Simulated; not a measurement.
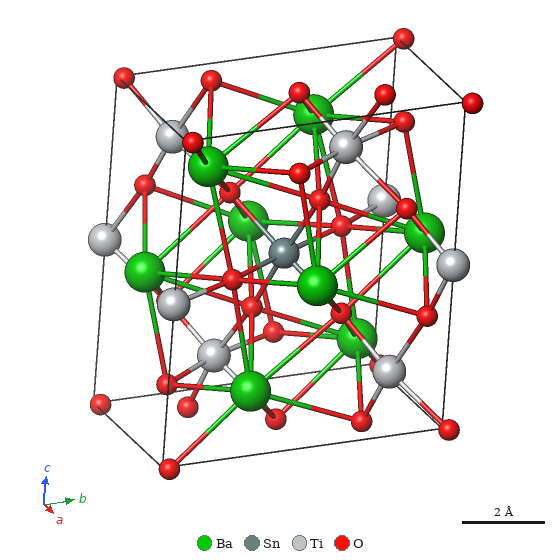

The image is a ball-and-stick drawing of a crystal, viewed slightly off an axis. Atoms at the boundary of the supercell (the box) are drawn once for each face, edge or corner they touch. The host is BaTiO₃, in a cell of 30 sites, and the cell is neutral.

Describe the defect.

Answer. Tin on a titanium site (a substitutional impurity). It is bonded to six O in an octahedral arrangement at about 2.1 Å.

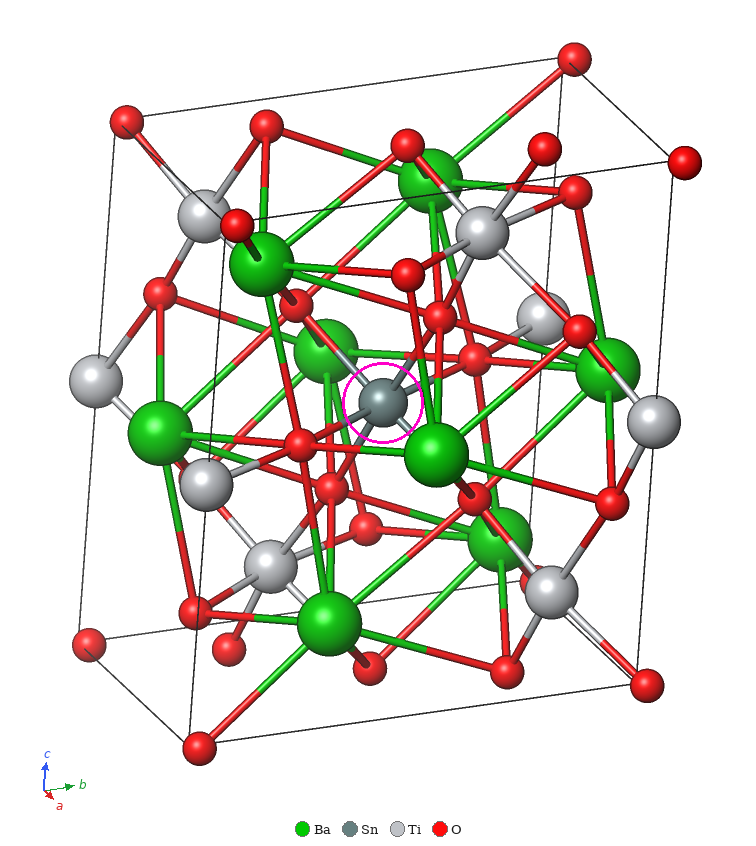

The same cell with a ring at the defect's site.

The atoms were relaxed in the host's cell with the program, DFT PBE, scalar-relativistic, plane waves, PAW.

Cost: the PBE relaxation behind this took 31 s of wall time on 8 threads of Intel Xeon Platinum 8259CL (Skylake/Cascade Lake). Shared machine; development build.
